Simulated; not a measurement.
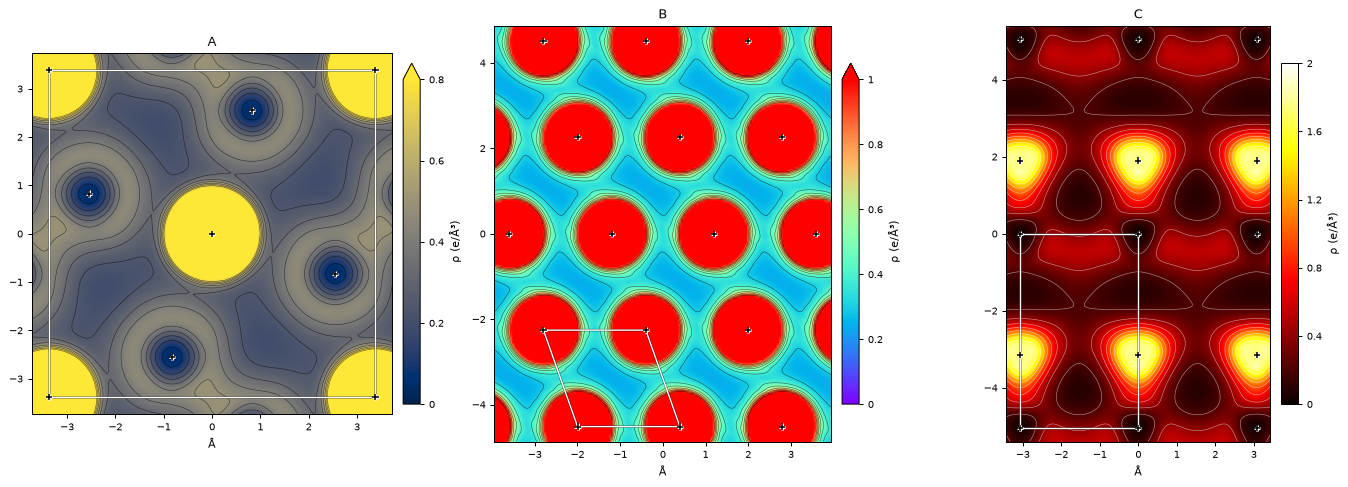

The valence electron density of 3 systems, each on a plane through atoms (crosses mark nuclei in the plane).

Level of theory: DFT r2SCAN, scalar-relativistic, plane waves, PAW.

System 1: Ni, the (001) plane of the calculation cell. Space group Im-3m; a cell that goes back to a database of computed crystals (as listed there, or changed since), not necessarily the ambient phase; spin-polarised.

System 2: Hf3Si2, the (001) plane of the conventional cell. Space group P4/mbm; a structure from a database of computed crystals, not necessarily the ambient phase; changed on purpose from its base cell (volume × 0.88, shape and atoms relaxed); computed pressure about 24 GPa in this cell.

System 3: SiC, the (100) plane of the conventional cell. Space group P6₃mc.

Match each panel to its system.

Answer. Panel A is system 2, Hf3Si2: the plane holds Hf and Si. Panel B is system 1, Ni: the plane holds Ni. Ni–Ni (2.40 Å): ρ at the midpoint is about 0.33 e/Å³. Panel C is system 3, SiC: the plane holds Si and C. Si–C (1.90 Å): ρ at the midpoint is about 0.88 e/Å³.

Wall time of the runs: r2SCAN fixed-volume relaxation (10 atoms), 2.5 min on 2 threads; r2SCAN single point (2 runs, 4 to 6 atoms), 19 s to 5.5 min each on 1 to 2 threads. They ran on Intel Xeon 6975P-C (Granite Rapids) or Intel Xeon at 2.5 GHz (Skylake/Cascade Lake). This isn't a like-for-like benchmark. The hosts were shared, and the program was a development build.
